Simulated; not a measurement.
# Calculations on NaCl

Part 1: A change

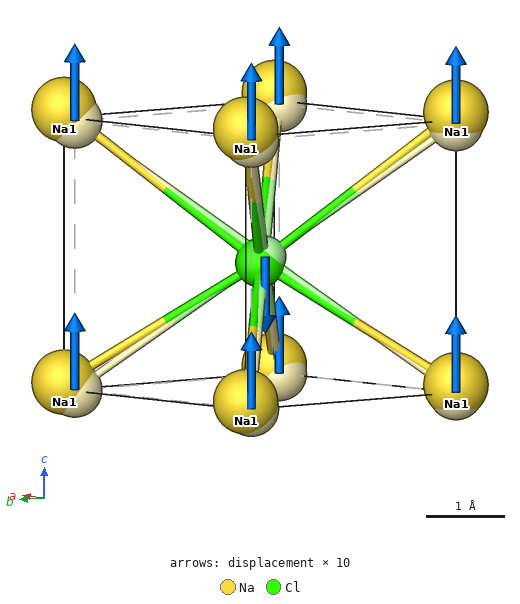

A symmetric starting cell of NaCl, drawn pale, and a changed version of it, drawn solid. The blue arrows show how the atoms are displaced (without the part that the change of the cell carries along), magnified 10 times. Besides, the cell is strained by +1.3 % along c and +2.8 % across it (volume +7.1 %). Style: ball-and-stick. Shown: the cell of the calculation, from a free direction.

Method: DFT PBEsol, scalar-relativistic, plane waves, PAW. (plane-wave cutoff 420 eV; k-point mesh 6 × 6 × 6; occupations gaussian; smearing width 0.02 eV; no spin polarisation)

**Describe the displacements and the computed response.**

Atoms are displaced by 0.10 Å relative to the cell: Cl 0.10 Å along −c, Na 0.10 Å along +c. No relaxation follows. The starting cell wasn't computed here and needn't be at equilibrium, so the pressure needn't be due to the change alone. Some distances before and after: Cl–Na 3.033 → 2.992 to 3.224 Å. The space group (tolerance 0.01 Å) goes from Pm-3m (No. 221) to P4mm (No. 99). The pressure is −2.3 GPa (not all of it need come from the change, since the unchanged cell can be under pressure at this level too). The principal stresses (compression positive) are −1.6 GPa along c and −2.7 GPa across it. The largest forces, 0.014 eV/Å, act on Na and Cl.

Part 2: A change

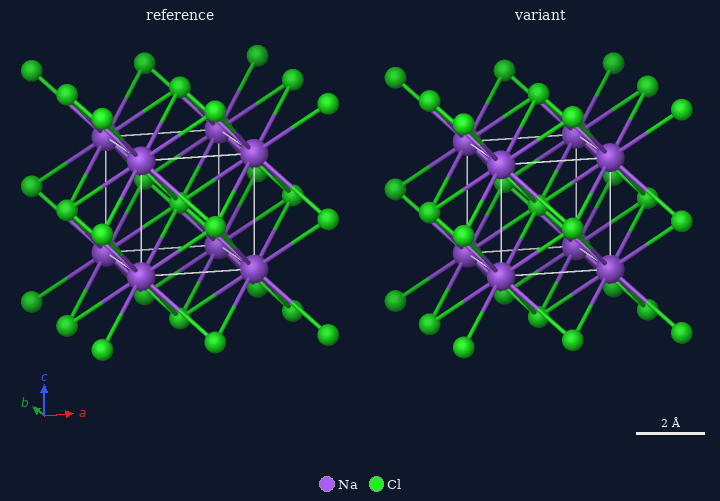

Left: a symmetric starting cell of NaCl. Right: the same structure after one change, at the same scale. A ball-and-stick model of the cell of the calculation, seen slightly off an axis.

Method: DFT LDA, scalar-relativistic, plane waves, PAW. Set-up: plane-wave cutoff 420 eV; k-point mesh 6 × 6 × 6; occupations gaussian; smearing width 0.02 eV; no spin polarisation.

### Which change leads from the left to the right?

All lengths are scaled by −3.4 % (volume −9.9 %), the atoms keeping their fractional coordinates. No relaxation follows. The starting cell wasn't computed here and needn't be at equilibrium, so the pressure needn't be due to the change alone.

### And its effect?

The pressure is −0.4 GPa (not all of it need come from the change, since the unchanged cell can be under pressure at this level too). All forces vanish by symmetry. Some distances before and after: Cl–Na 3.033 → 2.930 Å. The space group stays Pm-3m (No. 221).

Part 3: Distortion

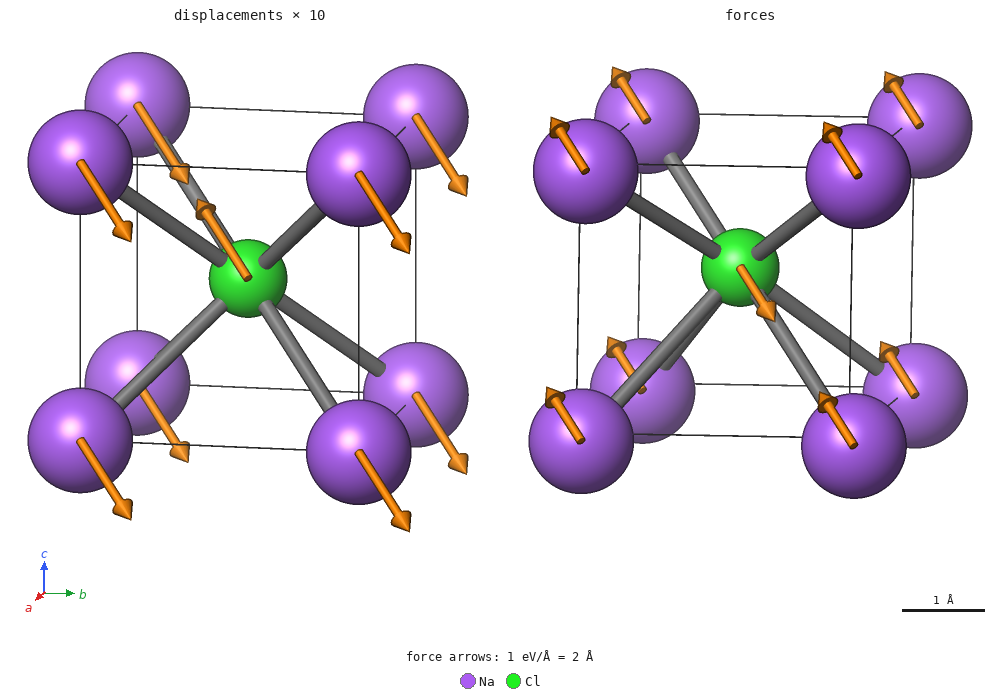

Left: a symmetric starting cell of NaCl, with orange arrows for the displacements applied to it (without the part that the change of the cell carries along). Right: the displaced structure with the computed forces. Besides, the cell is strained by −6.5 % along [1 1 −1] and −0.5 % across it (volume −7.4 %). The picture is a ball-and-stick view of the cell of the calculation, seen slightly off an axis.

Method: DFT PBEsol, scalar-relativistic, plane waves, PAW. Set-up: plane-wave cutoff 420 eV; k-point mesh 6 × 6 × 6; occupations gaussian; smearing width 0.02 eV; no spin polarisation.

> Where do the forces point?

Atoms are displaced by 0.14 Å relative to the cell: Cl 0.14 Å along [−1 −1 1], Na 0.14 Å along [1 1 −1]. No relaxation follows. The starting cell wasn't computed here and needn't be at equilibrium, so the pressure needn't be due to the change alone. The pressure is 2.2 GPa (not all of it need come from the change, since the unchanged cell can be under pressure at this level too). The principal stresses (compression positive) are 4.5 GPa along [1 1 −1] and 1.0 GPa across it. The largest forces, 0.48 eV/Å, act on Na and Cl; on the Cl atom it points along [1 1 −1]. The forces point straight back along the displacements (cosine −1.00). Some distances before and after: Cl–Na 3.033 → 2.556 to 3.117 Å. The space group (tolerance 0.01 Å) goes from Pm-3m (No. 221) to R3m (No. 160).

Wall time of the runs with 2 atoms in the input: LDA single point, 3 s; PBEsol single point (2 runs), 5.3 s each. They ran on one thread (processor not recorded). Launch command: `dft run input.yaml --threads 1 --pin off --max-ram 1331MiB --backend cpu --events-out ev --progress --plain --runs-dir out`. The times give a sense of scale, and aren't a controlled comparison. The program was a development build.
